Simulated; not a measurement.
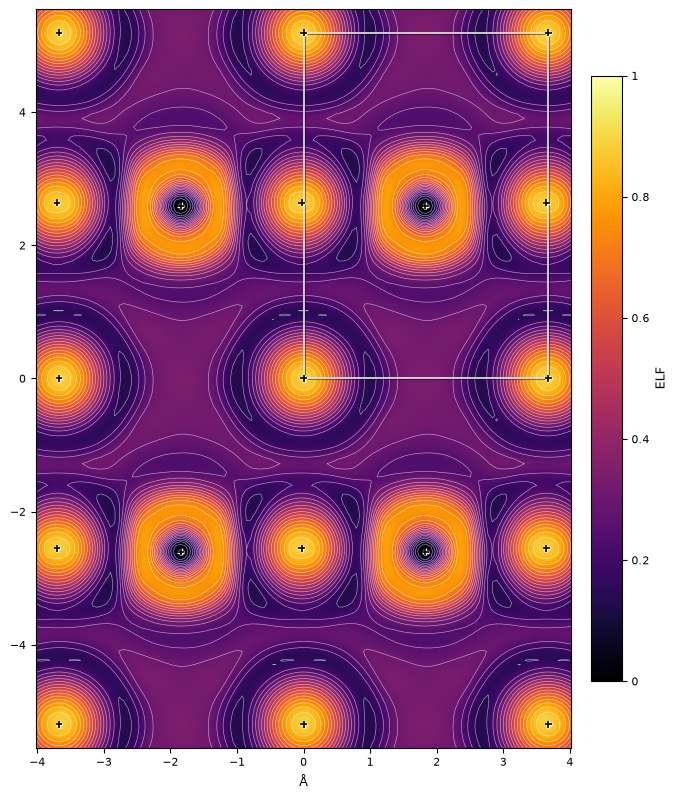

The ELF on a plane through atoms (crosses mark nuclei in the plane).

Level of theory: Kohn-Sham DFT of a periodic cell, PBE, built-in PAW.

Candidates:
A. ZnPt3, a = 3.89 Å, b = 3.89 Å, c = 3.89 Å, α = 90.00°, β = 90.00°, γ = 90.00°. Space group P1; changed on purpose from its base cell (atoms moved at random by about 0.05 A); not relaxed (largest force 0.7 eV/Å); computed pressure about 7 GPa in this cell.
B. Fe4N, a = 3.67 Å, b = 3.67 Å, c = 3.67 Å, α = 90.00°, β = 90.00°, γ = 90.00°. Space group P1; a structure from a database of computed crystals, not necessarily the ambient phase; changed on purpose from its base cell (atoms moved at random by about 0.05 A); not relaxed (largest force 0.6 eV/Å); computed pressure about 14 GPa in this cell; spin-polarised.
C. TiRh3, a = 3.82 Å, b = 3.82 Å, c = 3.82 Å, α = 90.00°, β = 90.00°, γ = 90.00°. Space group Pm-3m; computed pressure about 5 GPa in this cell.

Question: Which candidate gave the map?

Answer: Candidate B: Fe4N on the (110) plane of the conventional cell, which holds Fe and N. Fe–N (1.82 Å): the ELF peaks at about 0.80 in the valence shell of N, 0.6 Å from its nucleus, and is about 0.25 at the midpoint; no shared electron pair shows on this line.

Run times: 3 timed runs behind this (PBE single point; inputs of 4 to 5 atoms) took 1.8 s to 2 min of wall time each, on 2 threads of Arm Neoverse V1. Launch command: `dft run input.yaml --threads 2 --pin off --max-ram 5120MiB --backend cpu --events-out ev --progress --plain --runs-dir out`. The hosts were shared with other jobs. The program was a development build.
